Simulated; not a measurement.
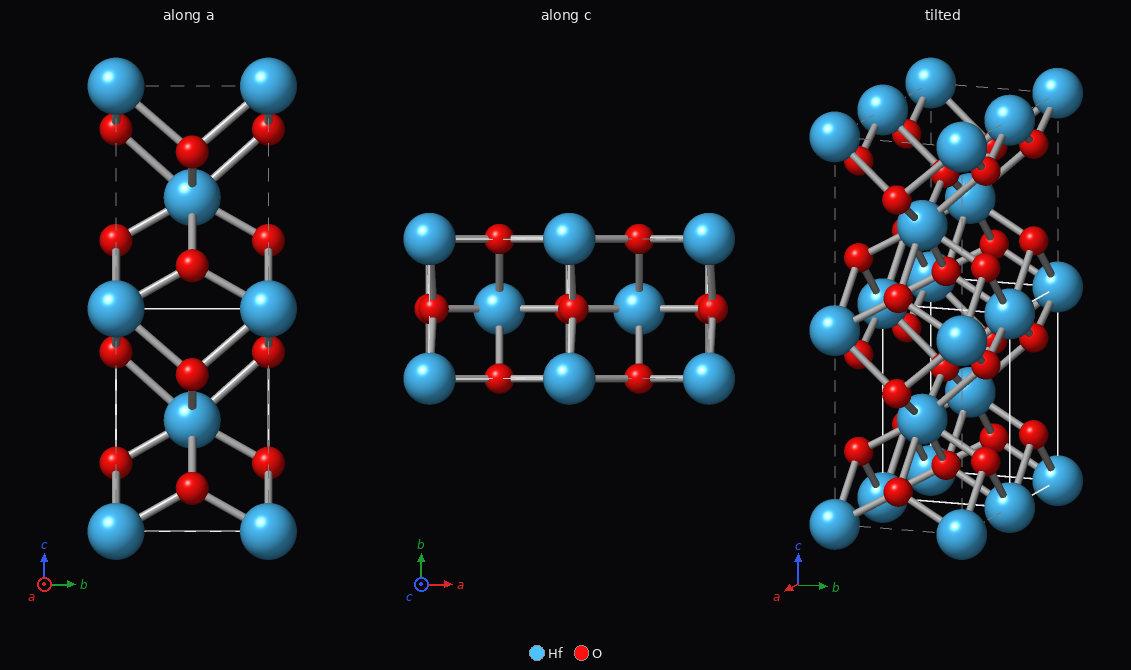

Ball-and-stick representation of a periodic structure, projected along the a axis, along the c axis and slightly off an axis. One conventional unit cell is drawn solid; the view covers 2×1×2 cells.

- Formula: HfO2.
- Space group: Pm (No. 6). Lattice: primitive monoclinic.
- Atoms per cell: 6 (2 Hf, 4 O).
- About every Hf there are eight O in a distorted cubic arrangement. The coordination shell of O holds four Hf in a distorted tetrahedral arrangement. Some metal-metal contacts may not be counted.
- The bonds build a three-dimensional framework.

Source of the structure: a structure listed in the Materials Project. The cell was then strained or its atoms displaced on purpose. It was run through an electronic-structure code as a DFT input.

At this level of theory the cell isn't at rest (forces up to 1.7 eV/Å), so its distances can differ from those at equilibrium, the more so the softer the solid.

Run time: the PBE single point behind this (6 atoms in its input) took 13 s of wall time on one thread of Arm Neoverse V2, with a peak memory of 0.37 GiB. The host was shared with other jobs. The program was a development build.
